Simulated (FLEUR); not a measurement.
**Hf3Ge: 7 runs along one coordinate**

System: Hf3Ge (4 atoms in the cell).
Method: Kohn-Sham DFT of a periodic cell, PBEsol, all-electron, no spin polarisation (FLEUR MaX-R8.1 (later development tree)).

The 7 runs differ only in the geometry, by an even scaling of the cell at fixed fractional positions. The structure derives from a Materials Project entry.

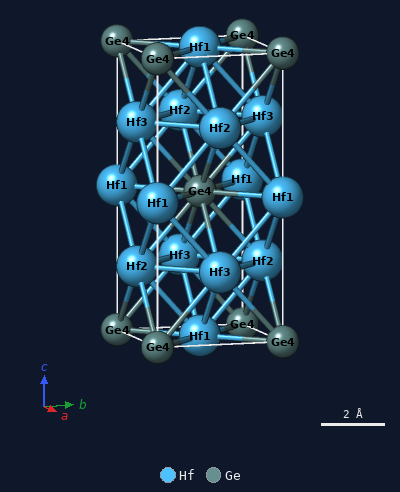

Figure 1. The structure of run 4 (ball-and-stick view of the cell 2 times as large as that of the calculation, set on its symmetry axes, seen slightly off an axis; atoms are numbered from 1 in the order of the input). An atom can appear more than once, as a periodic image.

## Input of run 4
```
<?xml version="1.0" encoding="UTF-8" standalone="no"?>
<fleurInput fleurInputVersion="0.39">
   <comment>
      Hf3Ge                                                                                               
   </comment>
   <calculationSetup>
      <cutoffs Kmax="4.36" Gmax="13.5" GmaxXC="13.5" numbands="0"/>
      <scfLoop itmax="60" minDistance="0.00001" maxIterBroyd="15" imix="Anderson" alpha="0.05" precondParam="0.0" spinf="2.0" sdNocoIR="T"/>
      <coreElectrons ctail="T" frcor="F" kcrel="0" coretail_lmax="0"/>
      <xcFunctional name="PBEs" relativisticCorrections="F"/>
      <magnetism jspins="1"/>
      <soc l_soc="F" theta="0.0" phi="0.0" spav="F"/>
      <expertModes spex="0" secvar="F"/>
      <geometryOptimization l_f="T" forcealpha="1.0" forcemix="BFGS" epsdisp="0.0005" epsforce="0.0002"/>
      <ldaU l_linMix="F" mixParam="0.05" spinf="1.0"/>
   </calculationSetup>
   <cell>
      <bzIntegration valenceElectrons="100.0" mode="hist" fermiSmearingEnergy="0.00183747">
         <kPointListSelection listName="default-1"/>
         <!-- k-points included here -->
         <xi:include xmlns:xi="http://www.w3.org/2001/XInclude" href="kpts.xml"> </xi:include>
      </bzIntegration>
      <!-- symmetry operations included here -->
      <xi:include xmlns:xi="http://www.w3.org/2001/XInclude" href="sym.xml"> </xi:include>
      <bulkLattice scale="1.0">
         <bravaisMatrix>
            <row-1>   -3.9570373720331600     3.9570373720331600     8.7646820467235216</row-1>
            <row-2>    3.9570373720331600    -3.9570373720331600     8.7646820467235216</row-2>
            <row-3>    3.9570373720331600     3.9570373720331600    -8.7646820467235216</row-3>
         </bravaisMatrix>
      </bulkLattice>
   </cell>
   <atomSpecies>
      <species name="Hafnium (Hf)" element="Hf" atomicNumber="72">
         <mtSphere radius="2.51" gridPoints="857" logIncrement="0.016"/>
         <atomicCutoffs lmax="10" lnonsphr="10"/>
         <electronConfig flipSpins="F">
            <coreConfig>(1s1/2) (2s1/2) (2p1/2) (2p3/2) (3s1/2) (3p1/2) (3p3/2) (4s1/2) (3d3/2) (3d5/2) (4p1/2) (4p3/2) (4d3/2) (4d5/2)</coreConfig>
            <valenceConfig>(5s1/2) (5p1/2) (5p3/2) (6s1/2) (4f5/2) (4f7/2) (5d3/2) (5d5/2)</valenceConfig>
            <stateOccupation state="(5d3/2)" spinUp="0.400000" spinDown="0.400000"/>
            <stateOccupation state="(5d5/2)" spinUp="0.600000" spinDown="0.600000"/>
         </electronConfig>
         <energyParameters s="6" p="6" d="5" f="4"/>
         <lo type="SCLO" l="0" n="5" eDeriv="0"/>
         <lo type="SCLO" l="1" n="5" eDeriv="0"/>
         <lo type="SCLO" l="2" n="5" eDeriv="2"/>
         <lo type="SCLO" l="3" n="4" eDeriv="2"/>
      </species>
      <species name="Germanium (Ge)" element="Ge" atomicNumber="32">
         <mtSphere radius="2.25" gridPoints="767" logIncrement="0.016"/>
         <atomicCutoffs lmax="9" lnonsphr="9"/>
         <electronConfig flipSpins="F">
            <coreConfig>(1s1/2) (2s1/2) (2p1/2) (2p3/2)</coreConfig>
            <valenceConfig>(3s1/2) (3p1/2) (3p3/2) (4s1/2) (3d3/2) (3d5/2) (4p1/2) (4p3/2)</valenceConfig>
            <stateOccupation state="(4p1/2)" spinUp="0.333333" spinDown="0.333333"/>
            <stateOccupation state="(4p3/2)" spinUp="0.666667" spinDown="0.666667"/>
         </electronConfig>
         <energyParameters s="4" p="4" d="3" f="4"/>
         <lo type="SCLO" l="0" n="3" eDeriv="0"/>
         <lo type="SCLO" l="1" n="3" eDeriv="0"/>
         <lo type="SCLO" l="1" n="3" eDeriv="1"/>
         <lo type="HELO" l="2" n="4" eDeriv="0"/>
         <lo type="HELO" l="2" n="4" eDeriv="1"/>
         <lo type="SCLO" l="3" n="4" eDeriv="2"/>
      </species>
   </atomSpecies>
   <atomGroups>
      <atomGroup species="Hafnium (Hf)">
         <relPos label="                   1">1.000/2.000 1.000/2.000 .0000000000</relPos>
         <force calculate="T" relaxXYZ="TTT"/>
      </atomGroup>
      <atomGroup species="Hafnium (Hf)">
         <relPos label="                   2">1.000/4.000 -1.000/4.000 1.000/2.000</relPos>
         <relPos label="                   3">-1.000/4.000 1.000/4.000 1.000/2.000</relPos>
         <force calculate="T" relaxXYZ="TTT"/>
      </atomGroup>
      <atomGroup species="Germanium (Ge)">
         <relPos label="                   4">.0000000000 .0000000000 .0000000000</relPos>
         <force calculate="T" relaxXYZ="TTT"/>
      </atomGroup>
   </atomGroups>
   <output dos="F" band="F" slice="F">
      <checks vchk="F" cdinf="F"/>
      <bandDOS minEnergy="-.5*Htr" maxEnergy="0.5*Htr" sigma="0.015" storeEVData="T"/>
      <vacuumDOS vacdos="F" integ="F" star="F" nstars="0" locx1="0.0" locy1="0.0" locx2="0.0" locy2="0.0" nstm="0" tworkf="0.0"/>
      <unfoldingBand unfoldBand="F" supercellX="1" supercellY="1" supercellZ="1"/>
      <plotting iplot="0" polar="F">
         <plot TwoD="T" vec1="  1.0  0.0  0.0" vec2="  0.0  1.0  0.0" vec3="  0.0  0.0  1.0" zero="  0.0  0.0  0.0" file="plot"/>
      </plotting>
      <chargeDensitySlicing numkpt="0" minEigenval="0.0" maxEigenval="0.0" nnne="0" pallst="F"/>
      <specialOutput eonly="F"/>
      <moessbauerParams electricFieldGradient="T" isomerShift="T" coreHyperfine="T" valenceHyperfine="T"/>
      <magneticCircularDichroism mcd="F" energyLo="-10.0" energyUp="0.0"/>
   </output>
  <!-- We include the file relax.xml here to enable relaxations (see documentation) -->
  <xi:include xmlns:xi="http://www.w3.org/2001/XInclude" href="relax.xml"> <xi:fallback/> </xi:include>
</fleurInput>
```

Command:
```bash
inpgen -f crystal.txt -profile fastHighL; fleur_MPI
```

Lattice vectors (Å) and fractional positions of run 4:
```
  -2.093974    2.093974    4.638070
   2.093974   -2.093974    4.638070
   2.093974    2.093974   -4.638070
Hf  0.500000  0.500000  0.000000
Hf  0.250000  0.750000  0.500000
Hf  0.750000  0.250000  0.500000
Ge  0.000000  0.000000  0.000000
```

Run 3 has the same physical settings and fractional positions; its lattice vectors (Å) are:
```
  -2.079920    2.079920    4.606941
   2.079920   -2.079920    4.606941
   2.079920    2.079920   -4.606941
```

## Results, with one run withheld

| run | volume per atom (Å³) | free energy per atom, from the lowest run given (meV) |
| --- | --- | --- |
| 1 | 19.116 | 3.30 |
| 2 | 19.523 | 0.00 |
| 3 | 19.930 | ? |
| 4 | 20.337 | 12.13 |
| 5 | 20.743 | 26.38 |
| 6 | 21.150 | 45.41 |
| 7 | 21.557 | 68.75 |

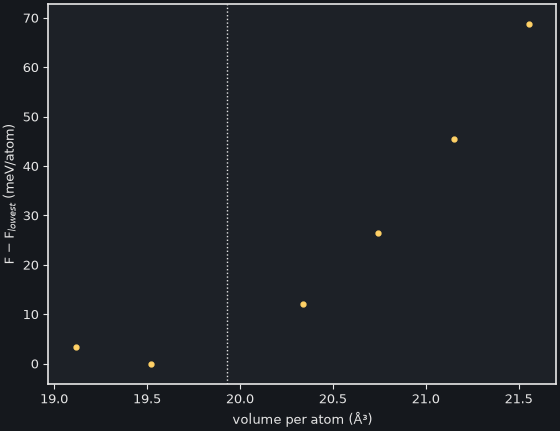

Figure 2. Free energy per atom of the runs given; the dotted line marks run 3.

What should run 3 give?

A cubic polynomial in V^(−2/3) (the Birch–Murnaghan form), fitted to the 6 runs given, misses them by at most 0.01 meV per atom. With x = V^(−2/3) − 0.13406 Å⁻², it reads F = 13.194 − 6824.5 x + 8.834e+05 x² − 3.7118e+05 x³ (meV per atom). At run 3 it gives 3.15 meV per atom, and the run itself gives 3.14. The fit has its minimum at 19.521 Å³ per atom, where V d²F/dV² gives 122 GPa. Cell shape and fractional positions are held, so this is the stiffness under even scaling; the relaxed bulk modulus wasn't computed.

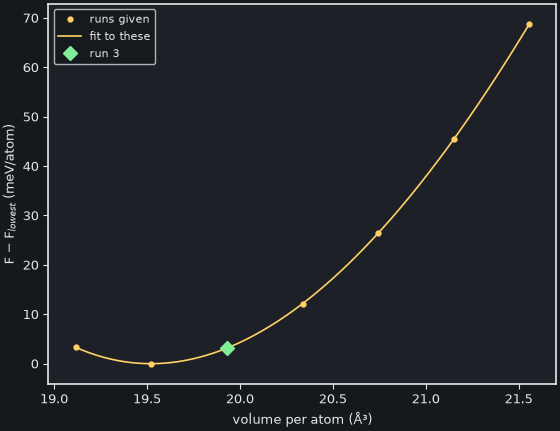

Figure 3. The fit and the withheld run.

## Output (run 3)
```
Welcome to FLEUR        (www.flapw.de)
      MaX-Release 8.1          (www.max-centre.eu)

 ========== k-point set info ==========
 Selected k-point list: default-1
 k-point list type: mesh
 9 x 9 x 9
 Number of k points: 75

 ------------Calculation Setup---------------------------
 Number of MPI-tasks      :            1
 Number of PE/node        :            1
 Number of OMP-threads    :            1
 Most efficient MPI parallelization for:
           1           3           5          15          25          75
 Additional eigenvalue parallelization possible
 Number of basis functions:          937
 Approximate size of matrices (H+S) per k-point:         0.013 GB
 --------------------------------------------------------

 Iteration:     1   Distance:      10.56058027 me/bohr^3

 Iteration:     2   Distance:       9.59314440 me/bohr^3

 Iteration:     3   Distance:       5.42657406 me/bohr^3

 Iteration:     4   Distance:       2.52187876 me/bohr^3

 Iteration:     5   Distance:       2.24166065 me/bohr^3

 Iteration:     6   Distance:       0.79003448 me/bohr^3

 Iteration:     7   Distance:       0.31171679 me/bohr^3

 Iteration:     8   Distance:       0.21236642 me/bohr^3

 Iteration:     9   Distance:       0.07303294 me/bohr^3

 Iteration:    10   Distance:       0.05258105 me/bohr^3

 Iteration:    11   Distance:       0.01922142 me/bohr^3

 Iteration:    12   Distance:       0.00733923 me/bohr^3

 Iteration:    13   Distance:       0.00484253 me/bohr^3

 Iteration:    14   Distance:       0.00106514 me/bohr^3

 Iteration:    15   Distance:       0.00036859 me/bohr^3

 Iteration:    16   Distance:       0.00031045 me/bohr^3

 Iteration:    17   Distance:       0.00010569 me/bohr^3

 Iteration:    18   Distance:       0.00005815 me/bohr^3

 Iteration:    19   Distance:       0.00002138 me/bohr^3

 Iteration:    20   Distance:       0.00000753 me/bohr^3

 ********************************************************************
 Run finished successfully
 Stop message:
   all done
 ********************************************************************
```

Notes: Spin–orbit coupling is left out, which matters for Hf.

Wall-clock times with 4 atoms in the input: PBEsol equation of state (6 runs), 10 to 13 min each; PBEsol single point, 19 min. They ran on one thread of Arm Neoverse V2. This isn't a like-for-like benchmark. The hosts were shared, so the times are rough.
